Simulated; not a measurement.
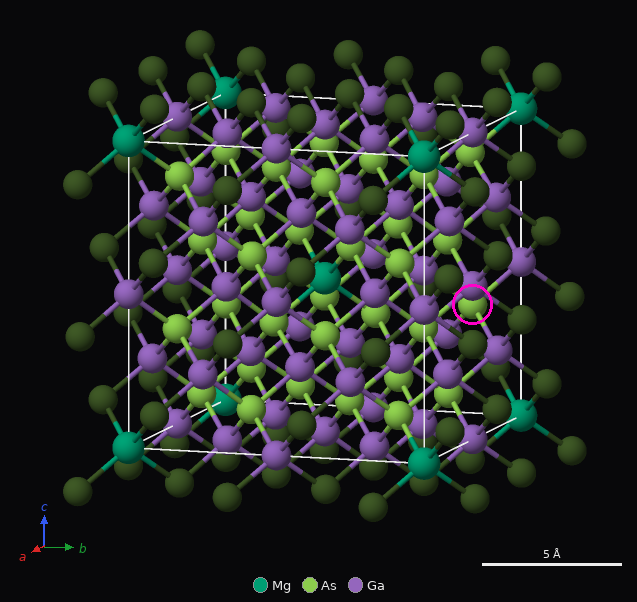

Drawn in the ball-and-stick manner and seen slightly off an axis. The edges of the drawn cell (a repeat of the simulation cell) are marked. Atoms outside the box are added where they are bonded to one inside, in fainter colours.

Cell dimensions are a = 11.21 Å, b = 11.21 Å, c = 11.21 Å, α = 90.00°, β = 90.00°, γ = 90.00°.

The composition is MgGa$_{15}$As$_{16}$.

Give the coordination environment of Ga.

Answer. Each Ga has four As in a tetrahedral arrangement at about 2.4 Å.

Name the atom inside the ring and give its neighbours.

Answer. It is an arsenic atom, bonded to four Ga in a tetrahedral arrangement at about 2.4 Å.

Which atoms are bonded to Mg?

Answer. Each Mg has four As in a tetrahedral arrangement at about 2.5 Å.

What is the topology of the bonding, in broad terms?

Answer. The bonds build a three-dimensional framework.

It goes back to a structure listed in the Materials Project, repeated into a supercell with a point defect put in. The atoms were relaxed in a fixed cell with the program, DFT LDA, scalar-relativistic, plane waves, PAW.

Timing: the LDA relaxation behind this (32 atoms in its input) took 16 min of wall time on 4 threads of Intel Xeon at 2.7 GHz, with a peak memory of 5.8 GiB. Launch command: `dft run input.yaml --threads 4 --pin off --max-ram 8192MiB --backend cpu --events-out ev --progress --plain --runs-dir out`. The host was shared with other jobs. The program was a development build.
